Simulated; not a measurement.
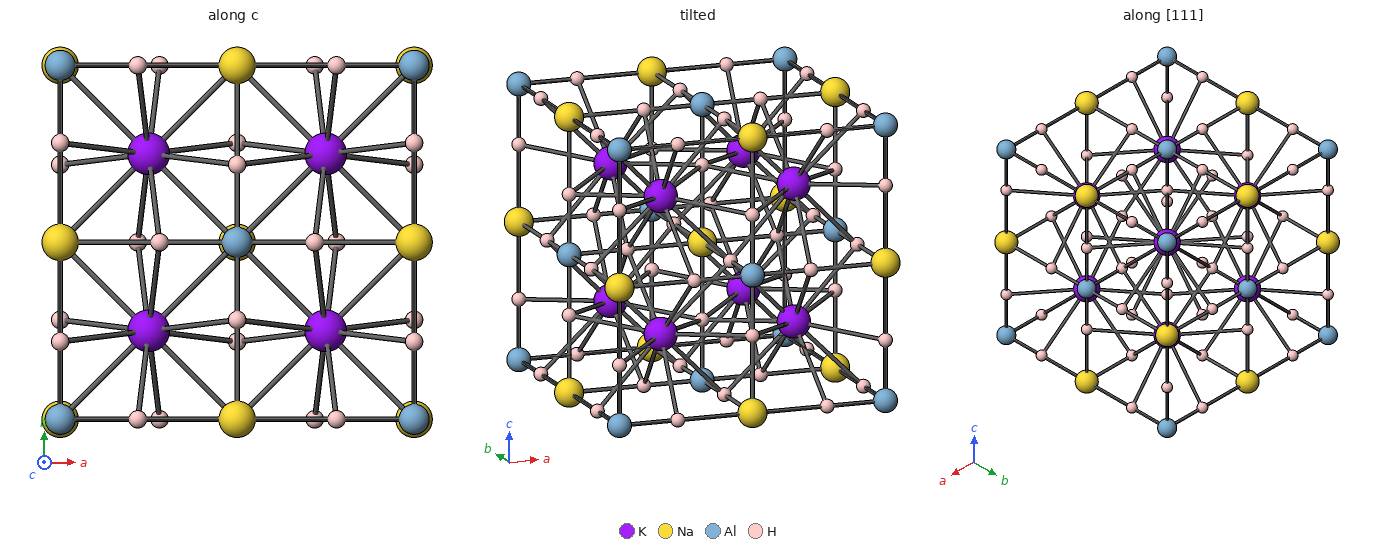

We look at a ball-and-stick model of the crystal along the c axis, slightly off an axis and along [111]. The conventional unit cell is drawn as a box.

A stick is drawn for Al–H up to 2.08 Å, H–K up to 3.14 Å, H–Na up to 2.66 Å (cut-off distances).

The composition is K$_{2}$NaAlH$_{6}$.

**Which textbook structure type do you recognise?**

Double perovskite (elpasolite, K₂NaAlF₆ type).

**What surrounds each H atom?**

Four K, one Na and one Al in a distorted octahedral arrangement.

**To which atoms is each K bonded?**

Twelve H.

Its origin is a structure listed in the Materials Project. The picture shows the end point of a geometry optimisation with DFT, r2SCAN, plane waves, PAW.

Cost: the r2SCAN relaxation behind this (10 atoms in its input) took 11 s (wall time) on 4 threads of Intel Xeon Platinum 8175M (Skylake/Cascade Lake), with a peak memory of 0.91 GiB. The host was shared, and the program was a development build.
